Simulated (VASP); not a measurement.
**TiSi: 7 runs along one coordinate**

System: TiSi (Cmmm, 2 atoms in the cell).
Method: Kohn-Sham DFT of a periodic cell, PBE, VASP PAW PBE potentials, recommended, no spin polarisation (VASP 6.6.1).

The 7 runs differ only in the geometry, by an even scaling of the cell at fixed fractional positions. The structure derives from a Materials Project entry.

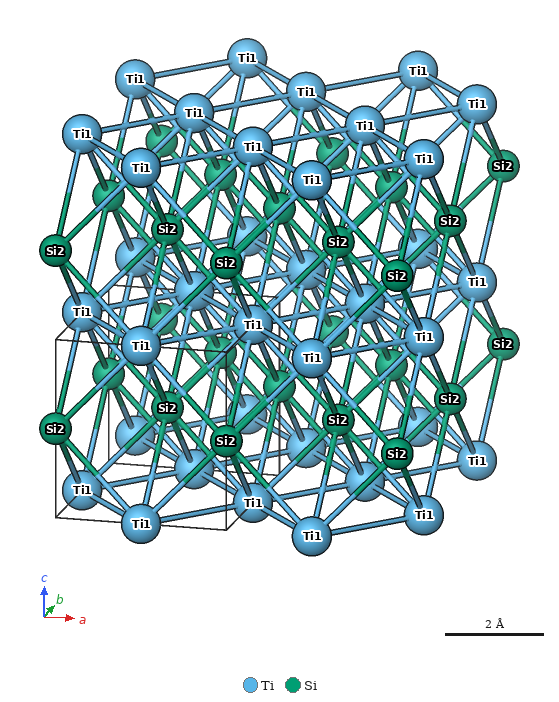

Figure 1. The structure of run 4 (ball-and-stick view of the cell 2 times as large as that of the calculation, set on its symmetry axes, repeated 2 × 2 × 2, seen slightly off an axis; atoms are numbered from 1 in the order of the input).

### INCAR of run 4
```
ALGO = Normal ; EDIFF = 1E-7
ENCUT = 520 ; GGA = PE
ISIF = 2 ; ISMEAR = -1
LASPH = T ; LCHARG = F
LREAL = F ; LWAVE = F
NBANDS = 15 ; NELM = 80
PREC = Accurate ; SIGMA = 0.05
```

### KPOINTS of run 4
```
k-points
0
Gamma
  10 10 7
```

### POSCAR of run 4
```
TiSi
1.0
    1.8161780000     -2.1176240000      0.0000000000
    1.8161780000      2.1176240000      0.0000000000
    0.0000000000      0.0000000000      3.8039340000
Ti Si
1 1
Direct
    0.5000000000      0.5000000000      0.0000000000
    0.0000000000      0.0000000000      0.5000000000
```

Command:
```bash
cat potpaw_PBE.64/Ti_sv/POTCAR potpaw_PBE.64/Si/POTCAR > POTCAR
mpirun -np 1 vasp_std > vasp.out
```

Lattice vectors (Å) and fractional positions of run 4:
```
   1.816178   -2.117624    0.000000
   1.816178    2.117624    0.000000
   0.000000    0.000000    3.803934
Ti  0.500000  0.500000  0.000000
Si  0.000000  0.000000  0.500000
```

Run 3 has the same physical settings and fractional positions; its lattice vectors (Å) are:
```
   1.803989   -2.103411    0.000000
   1.803989    2.103411    0.000000
   0.000000    0.000000    3.778403
```

### Results, with one run withheld

```csv
run,volume per atom (Å³),"free energy per atom, from the lowest run given (meV)",pressure (GPa)
1,13.752,25.05,9.52
2,14.045,10.81,6.04
3,14.337,?,?
4,14.630,0.00,−0.01
5,14.922,2.37,−2.62
6,15.215,9.26,−4.98
7,15.508,20.25,−7.10
```

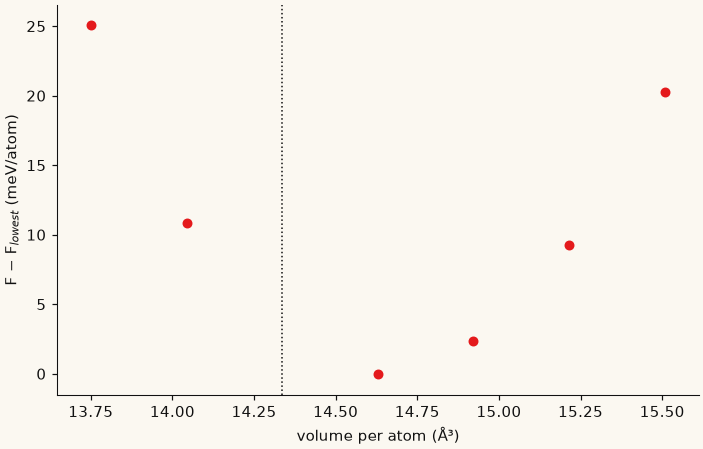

Figure 2. Free energy per atom of the runs given; the dotted line marks run 3.

Fit the runs given and predict run 3.

A cubic polynomial in V^(−2/3) (the Birch–Murnaghan form), fitted to the 6 runs given, misses them by at most 0.02 meV per atom. With x = V^(−2/3) − 0.16697 Å⁻², it reads F = 0.032733 − 178.94 x + 5.0208e+05 x² − 1.2235e+05 x³ (meV per atom). At run 3 it gives 2.66 meV per atom, and the run itself gives 2.64. The slope of the fit gives a pressure −dF/dV of 2.91 GPa there, and the run prints 2.87 GPa. The fit has its minimum at 14.633 Å³ per atom, where V d²F/dV² gives 136 GPa. Cell shape and fractional positions are held, so this is the stiffness under even scaling; the relaxed bulk modulus wasn't computed.

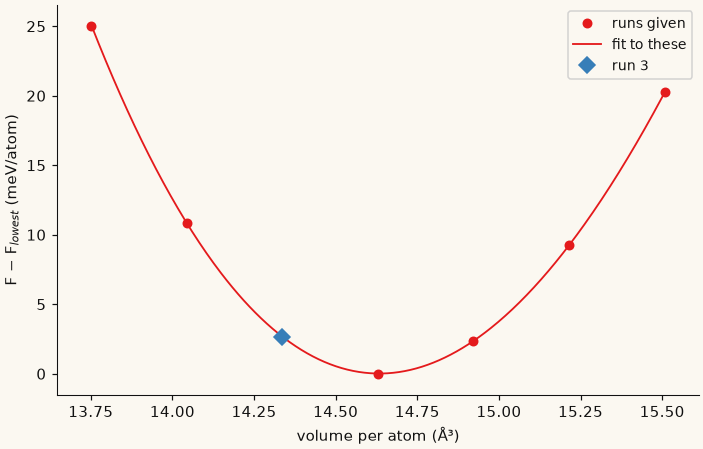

Figure 3. The fit and the withheld run.

### OSZICAR and lines of OUTCAR (run 3)
```
N       E                     dE             d eps       ncg     rms          rms(c)
DAV:   1     0.117811993903E+03    0.11781E+03   -0.80479E+03  3727   0.119E+03
DAV:   2    -0.563491293225E+01   -0.12345E+03   -0.11817E+03  3930   0.318E+02
DAV:   3    -0.153764152842E+02   -0.97415E+01   -0.95132E+01  6447   0.748E+01
DAV:   4    -0.158435607651E+02   -0.46715E+00   -0.46660E+00  4170   0.136E+01
DAV:   5    -0.158608140891E+02   -0.17253E-01   -0.17251E-01  5158   0.231E+00    0.116E+01
DAV:   6    -0.145078316844E+02    0.13530E+01   -0.45137E+00  4430   0.301E+01    0.393E+00
DAV:   7    -0.143356138023E+02    0.17222E+00   -0.52699E-01  4182   0.991E+00    0.288E+00
DAV:   8    -0.143263693941E+02    0.92444E-02   -0.13309E-01  4560   0.414E+00    0.848E-01
DAV:   9    -0.143215451695E+02    0.48242E-02   -0.24379E-02  4126   0.226E+00    0.340E-01
DAV:  10    -0.143219415709E+02   -0.39640E-03   -0.23163E-03  4687   0.557E-01    0.602E-02
DAV:  11    -0.143219151424E+02    0.26428E-04   -0.25405E-04  4394   0.128E-01    0.607E-02
DAV:  12    -0.143219082393E+02    0.69031E-05   -0.16897E-05  4490   0.482E-02    0.224E-02
DAV:  13    -0.143219065319E+02    0.17074E-05   -0.28255E-06  4336   0.166E-02    0.182E-03
DAV:  14    -0.143219066132E+02   -0.81276E-07   -0.99272E-08  3340   0.290E-03
   1 F= -.14321907E+02 E0= -.14317519E+02  d E =-.877574E-02
[... from OUTCAR:]
  free energy    TOTEN  =       -14.32190661 eV
  energy without entropy =      -14.31313088  energy(sigma->0) =      -14.31751874
 E-fermi :  10.3268     XC(G=0): -11.8249     alpha+bet :-18.1610
  free  energy   TOTEN  =       -14.3219066132 eV
  energy  without entropy=      -14.3131308759  energy(sigma->0) =      -14.31751874
```

Wall-clock times with 2 atoms in the input: PBE single point, 17 s; PBE equation of state (6 runs), 17 to 21 s each. They ran on one MPI rank of Intel Xeon 6975P-C (Granite Rapids). Each time covers all that its run computed. The hosts were shared with other jobs, which can slow a run.
